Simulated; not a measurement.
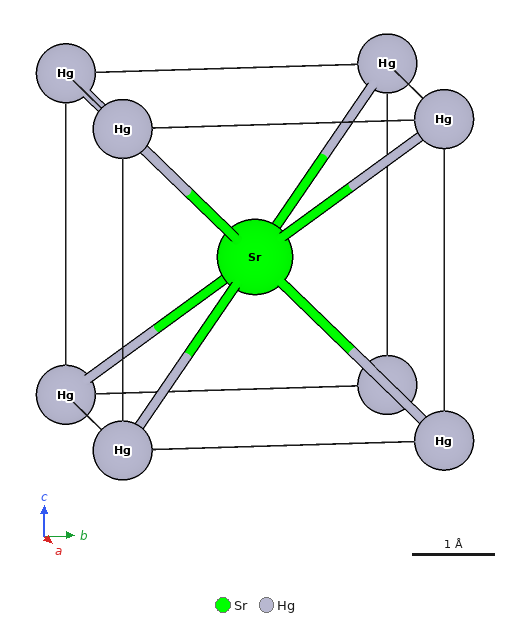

The input geometry (ball-and-stick view of the cell of the calculation, seen slightly off an axis). Near neighbours in the crystal (not all of them lie inside the picture): Sr has 8 Hg at 3.48 Å; Hg has 8 Sr at 3.48 Å.

## Band-structure calculation, with input and output: SrHg

- system: SrHg (Pm-3m, 2 atoms in the cell)
- method: DFT PBE, scalar-relativistic, plane waves, PAW, no spin polarisation

The structure derives from an entry of the Crystallography Open Database.

## The program's output
```
scf.n_extra_bands = 6 over 15 filled bands (N_el = 30.0): the run solves 21 bands
Engine: dft, aarch64-unknown-linux-gnu
Pseudopotentials: kind: paw
Pseudopotential: Sr, paw, valence charge 10, recommended cutoff 420 eV (normal), Sr.paw
Pseudopotential: Hg, paw, valence charge 20, recommended cutoff 420 eV (normal), Hg.paw
Functional definition: PBE
  parameter kappa = 0.804
  parameter beta = 0.06672455060314922
  exchange = pbe_x(kappa = kappa, mu = beta*pi^2/3)
  correlation = pbe_c(beta = beta)
Crystal: 2 atoms, lattice volume = 64.767 Å³
Basis set: ecut = 420 eV, 1309 PW (Γ), exchange–correlation on 54×54×54 points (8 copies of the dense FFT grid, shifted against one another)
Bands: 21, of which v1, the nominal top of the filled ones, is band 15 counted from 1 (14 counted from 0)
Symmetry: 48 space group operations
Space group: Pm-3m (ITA 221), of the structure as read, at distance tolerance 4.0e-5 Å
k-points: 56 of 1000
Non-local potential: Sr, projectors of the file, l = 0: 3, l = 1: 2, l = 2: 2
Non-local potential: Hg, projectors of the file, l = 0: 3, l = 1: 2, l = 2: 2, l = 3: 1
PAW form: soft (Blöchl's): semilocal exchange-correlation on the pseudo side does not see the compensation charge
PAW one-centre angular grid: Sr, 110 points (default); XC on 64 Gauss nodes
PAW one-centre angular grid: Hg, 590 points (default); XC on 64 Gauss nodes
Initial density: superposition of atomic densities (neutral atoms: chi_scale 0, normalization atom), corrected by the library's trained network
Initial wavefunctions: pseudopotential atomic-orbital guess
Functional: x = pbe(κ = 0.804, μ = 0.2195149727645171), c = pbe(β = 0.06672455060314922)
SCF iter   1: F=—  HF=-17358.764338 eV  |F-HF|=—  |Δ(HF+E_count)|=         —  Δρ=1.09e-3  dr2=1.58e-3  ethr=1.77e-3  ⟨swp⟩=6.3  Hψ=6424  notcnv=0
preconditioner: auto → Kerker (q_TF=auto, 2.400 Å⁻¹)  [metal: Δε(μ)=0.063 eV  Ē_g=13.020 eV  σ=0.100 eV  W_gap=0.34  n_scr=18 (ndim 8)  ℏωp=20.6 eV  f_vac=0.000  D(μ)=1.02/eV (n_scr^D=6)]
SCF iter   2: F=—  HF=-17358.766867 eV  |F-HF|=—  |Δ(HF+E_count)|=   2.53e-3  Δρ=4.22e-4  dr2=1.45e-4  ethr=5.26e-6  ⟨swp⟩=3.3  Hψ=2833  notcnv=0
SCF iter   3: F=—  HF=-17358.766970 eV  |F-HF|=—  |Δ(HF+E_count)|=   1.03e-4  Δρ=2.46e-4  dr2=6.51e-5  ethr=4.85e-7  ⟨swp⟩=2.0  Hψ=1228  notcnv=0
SCF iter   4: F=—  HF=-17358.766974 eV  |F-HF|=—  |Δ(HF+E_count)|=   4.15e-6  Δρ=6.64e-5  dr2=5.95e-6  ethr=2.17e-7  ⟨swp⟩=2.1  Hψ=1248  notcnv=0
SCF iter   5: F=—  HF=-17358.766974 eV  |F-HF|=—  |Δ(HF+E_count)|=   1.09e-7  Δρ=2.86e-5  dr2=9.53e-7  ethr=1.98e-8  ⟨swp⟩=2.0  Hψ=1219  notcnv=0
SCF iter   6: F=—  HF=-17358.766974 eV  |F-HF|=—  |Δ(HF+E_count)|=   1.53e-7  Δρ=7.96e-6  dr2=1.19e-7  ethr=3.18e-9  ⟨swp⟩=2.1  Hψ=1469  notcnv=0
SCF iter   7: F=-17358.766974 eV  HF=-17358.766974 eV  |F-HF|=1.22e-9  |Δ(HF+E_count)|=   4.20e-8  Δρ=2.03e-6  dr2=2.44e-9  ethr=3.33e-10  ⟨swp⟩=13.3  Hψ=8515  notcnv=0
SCF 1 converged in 7 iterations: F = -17358.766974 eV  dr2 = 2.44e-9
  greatest PAW one-centre occupation: 1.000 electrons in one spin orbital (limit 2), on the Hg atom at site 1 (counted from 0), in its partial waves of l = 0
NSCF: frozen V_eff on 86 k-points
NSCF: frozen V_eff on 120 k-points
SCF converged after 7 iterations
Free energy (F): -17358.766974 eV
Harris-Foulkes:  -17358.766974 eV  (|F-HF|=1.22e-9)
Internal energy: -17358.761883 eV  (E = F + TS)
E sigma→0 (E₀):  -17358.764429 eV
Entropy (-TS):   -0.005091 eV (-2.546 meV/atom)
Fermi energy:    9.966597 eV
--- Per-component energies (eV) ---
  E_band       = -573.659573
  E_kinetic    = 848.076539
  E_local      = -3869.373158  (includes V_loc(G=0)·N_el)
  E_nonlocal   = 272.875808
  E_hartree    = 1540.570623
  E_xc         = -393.937401
  E_vxc        = -424.556816  (∫ρ·V_xc dr)
  E_paw        = -12638.494107  (= ΣΔE_a)
  E_vpaw       = -481.822562  (= ΣTr[D̂ρ^β])
  E_aug_tail   = 0.000930  (compensation charges beyond the density's cutoff)
  E_ewald      = -3118.481116
  E_smearing   = -0.005091  (= −TS)
  E_closure    = 0.000000  (closes the sum)
  Σ components = -17358.766974   (vs F -17358.766974, Δ=0.00e0)
--- Forces (eV/Å), atoms counted from 1 ---
  atom   1  Sr     0.00000000     0.00000000     0.00000000
  atom   2  Hg    -0.00000000     0.00000000     0.00000000
  max |Σ_I F_I| component: 1.56e-29 eV/Å
--- Stress (GPa, compression-positive) ---
        0.022071       0.000000       0.000000
       -0.000000       0.022071       0.000000
        0.000000       0.000000       0.022071
  P = ⅓ Tr σ = 0.0221 GPa (0.221 kbar)
--- Band table (eV; the first three rows and the last of 56) ---
  k-point 0: bands = ["-105.2270", "-53.6449", "-53.6449", "-53.6449", "-25.9404", "-7.8756", "-7.8756", "-7.8756", "2.7196", "2.7196", "3.0141", "3.0141", "3.0141", "3.3363", "11.5522", "11.5522", "13.9430", "13.9430", "13.9430", "15.2166", "15.2166"]
  k-point 1: bands = ["-105.2270", "-53.6450", "-53.6449", "-53.6449", "-25.9393", "-7.8977", "-7.8741", "-7.8741", "2.7252", "2.7471", "3.0081", "3.0081", "3.0164", "3.4496", "11.3311", "11.5611", "13.4920", "13.5938", "13.5938", "15.2063", "15.6454"]
  k-point 2: bands = ["-105.2270", "-53.6451", "-53.6449", "-53.6449", "-25.9364", "-7.9548", "-7.8702", "-7.8702", "2.7398", "2.8143", "2.9924", "2.9924", "3.0225", "3.7857", "10.4382", "11.5851", "13.0407", "13.0407", "13.4878", "15.1793", "16.4587"]
  k-point 55: bands = ["-105.2270", "-53.6454", "-53.6454", "-53.6454", "-25.9071", "-8.0366", "-8.0366", "-8.0366", "2.8521", "2.8521", "2.8521", "3.2354", "3.2354", "7.4547", "9.1874", "9.1874", "9.1874", "14.9922", "14.9922", "14.9922", "16.3783"]
--- Löwdin populations: 2 sites ---
  site symbol       q [e]
     0     Sr      9.2566
     1     Hg     19.7257
  spilling = 0.033923 (of n_electrons = 30.000000)
--- Bader charges: 2 sites ---
  site symbol  charge [e]  shift [e]
     0     Sr      1.2362     0.0000
     1     Hg     -1.2362     0.0000
  estimated error of the sums over rays = 1.3e-4 e
```

## File bader_charges.tsv
```
# site	symbol	x_ang	y_ang	z_ang	partial_charge_e	electrons	volume_ang3	relative_density_drop	shared_charge_e	partial_wave_shift_e
# quadrature_error_electrons = 1.3e-4
0	Sr	2.0080	2.0080	2.0080	1.23620	36.76380	22.64	-	1.23620	0.00000
1	Hg	0.0000	0.0000	0.0000	-1.23620	81.23620	42.13	-	-1.23620	0.00000
```

## File populations.tsv
```
# site	symbol	l	j	q
# orbitals = lowdin
# n_electrons = 30.000000
# spilling = 0.033923
0	Sr	0_4S	-	1.992058
0	Sr	0_5S	-	1.267531
0	Sr	1_4P	-	5.997024
1	Hg	0_5S	-	1.994563
1	Hg	0_6S	-	1.760355
1	Hg	1_5P	-	5.998430
1	Hg	2_5D	-	9.972348
```

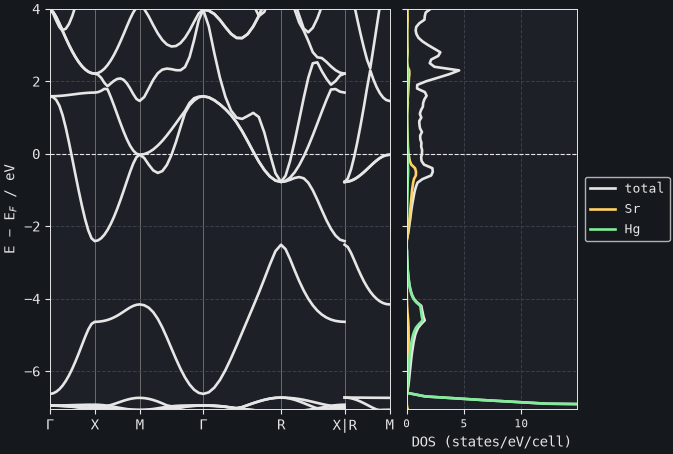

Band structure along Γ–X–M–Γ–R–X|R–M and density of states (projected on Löwdin-orthogonalised atomic shells), with energies from the Fermi level. Bands cross the Fermi level: a metal at this level of theory.

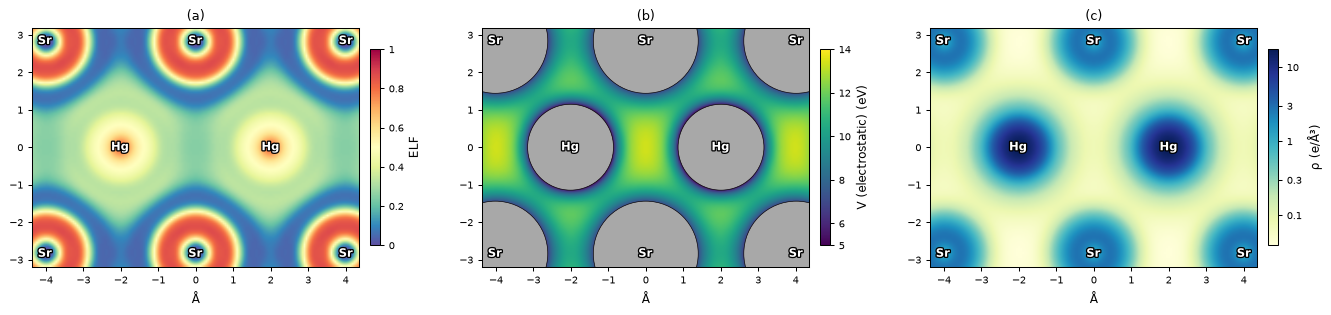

(a) electron localisation function; (b) electrostatic potential (local pseudopotential plus Hartree) felt by an electron; (c) valence electron density on the (011̄) plane of the conventional cell. Grey discs, where drawn, cover atomic cores. The section cuts through Sr and Hg sites. Sr–Hg (3.48 Å): the density is about 0.1 e/Å³ at the midpoint; the ELF is about 0.15 at the midpoint; no localised pair between them. Away from the nuclei the density in this plane falls to 0.04 e/Å³ at its lowest. The strong features right at Sr and Hg lie inside the PAW spheres (semicore, d or f shells) and say nothing about bonding. Outside the cores the potential energy rises away from the atoms and is highest about 2.0 Å from the nearest atoms; outside the discs it spans about 8 eV, and its zero is arbitrary. The plotted fields are those of the smooth pseudo-waves, so they aren't physical inside the PAW spheres.

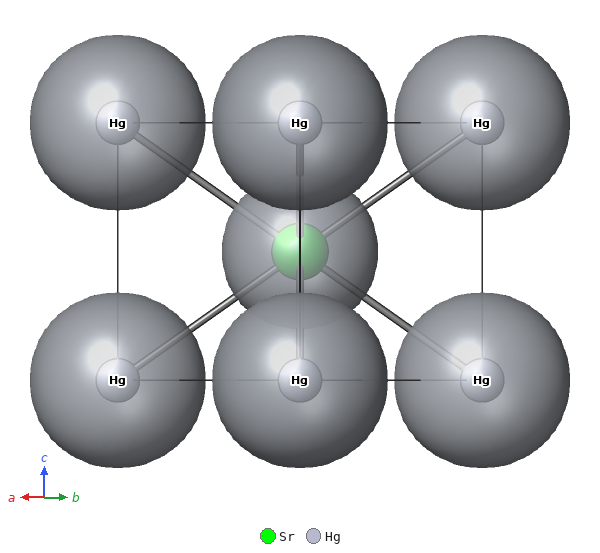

Isosurface of the valence electron density at 0.2 e/Å³ (grey), seen along [110]. Sticks mark near contacts. The outline is the cell set on symmetry axes. At this value the density breaks into separate islands; it holds about 85 % of the electrons treated as valence (semicore included). It is pinched off along the Sr–Hg (3.48 Å) contacts. On the grid the lowest density along these lines, outside the cores, is 0.09 e/Å³ (Sr–Hg, 3.48 Å).

The run was set up as follows.

## The input
```yaml
crystal:
  lattice:
    - [4.0159095797, 0.0, 0.0]
    - [0.0, 4.0159095797, 0.0]
    - [0.0, 0.0, 4.0159095797]
  atoms:
    - { symbol: Sr, position: [0.5, 0.5, 0.5] }
    - { symbol: Hg, position: [0.0, 0.0, 0.0] }
basis:
  ecutwfc: 420
kpoints:
  mp_grid: { grid: [10, 10, 10] }
  band_path:
    path:
      - [[0.0, 0.0, 0.0], [0.0, 0.5, 0.0], [0.5, 0.5, 0.0], [0.0, 0.0, 0.0], [0.5, 0.5, 0.5], [0.0, 0.5, 0.0]]
      - [[0.5, 0.5, 0.5], [0.5, 0.5, 0.0]]
    npoints: 14
hamiltonian:
  xc: pbe
scf:
  occupations: { method: gaussian, width: 0.1 }
  n_extra_bands: 6
output:
  forces: true
  stress: true
  eigenvalues: true
  populations: true
  dos: { projected: true, de: 0.02, nscf_kmesh: { grid: [15, 15, 15] } }
  bader: true
  write_density: true
  write_potential: true
  elf: true
  volumetric_format: npy
```

Launched with:
```bash
dft run input.yaml --threads 1 --pin off --max-ram 2560MiB --backend cpu --events-out ev --progress --plain --runs-dir out
```

## Key numbers

- outcome: converged
- space group (tolerance 0.01 Å): Pm-3m (221)
- electrons treated: 30
- free energy: −17358.7670 eV
- Fermi energy: 9.967 eV
- gap on the k-point mesh: none (metallic)
- pressure: 0.02 GPa
- largest force (length of the vector): under 0.001 eV/Å
- hardware: 1 thread of an Arm (aarch64) CPU, shared host
- wall time: 21 s
- peak memory: 0.36 GiB

## Remarks

Spin–orbit coupling is left out, which matters for Hg.
